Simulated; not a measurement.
```
CELL_PARAMETERS angstrom
5.85551 0.00000 0.00000
0.00000 5.85551 0.00000
0.00000 0.00000 5.85551
ATOMIC_POSITIONS crystal
Sn 0.00000 0.00000 0.00000
Sn 0.50000 0.50000 0.00000
Sn 0.50000 0.00000 0.50000
Sn 0.00000 0.50000 0.50000
Se 0.50000 0.00000 0.00000
Se 0.00000 0.50000 0.00000
Se 0.00000 0.00000 0.50000
Se 0.50000 0.50000 0.50000
```

Space group Fm-3m; changed on purpose from its base cell (volume × 0.94); computed pressure about 4 GPa in this cell.

Theory: DFT PBE+D3(BJ), scalar-relativistic, plane waves, PAW.

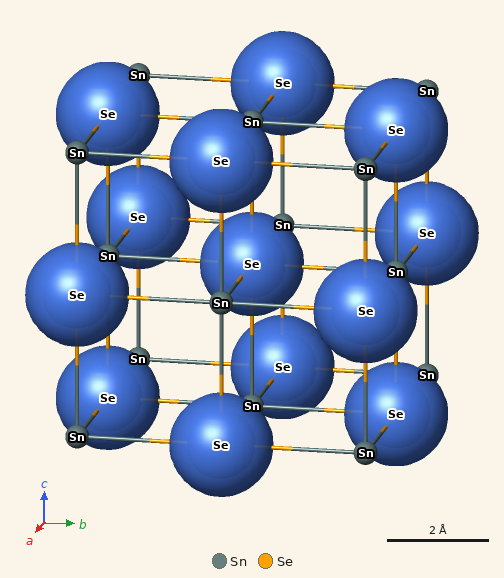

SnSe. Isosurface of the electron localisation function at 0.75 (blue), seen slightly off an axis. Core shells and regions of very low density are left out. Sticks mark near contacts.

Q: What do the ELF domains correspond to?

A: The surface consists of four regions wrapped around Se (the valence shell of each), counted in one cell of 8 atoms. Regions shared between cells count once. Profiles from the grid: Sn–Se (2.93 Å): the ELF is about 0.40 at the midpoint and 0.30 at its lowest between the atoms.

Timing: the PBE+D3(BJ) single point behind this (2 atoms in its input) took 2.9 s (wall time) on one thread of Arm Neoverse V2. Command: `dft run input.yaml --threads 1 --pin off --max-ram 2560MiB --backend cpu --events-out ev --progress --plain --runs-dir out`. The host was shared, so the time is rough. The program was a development build.
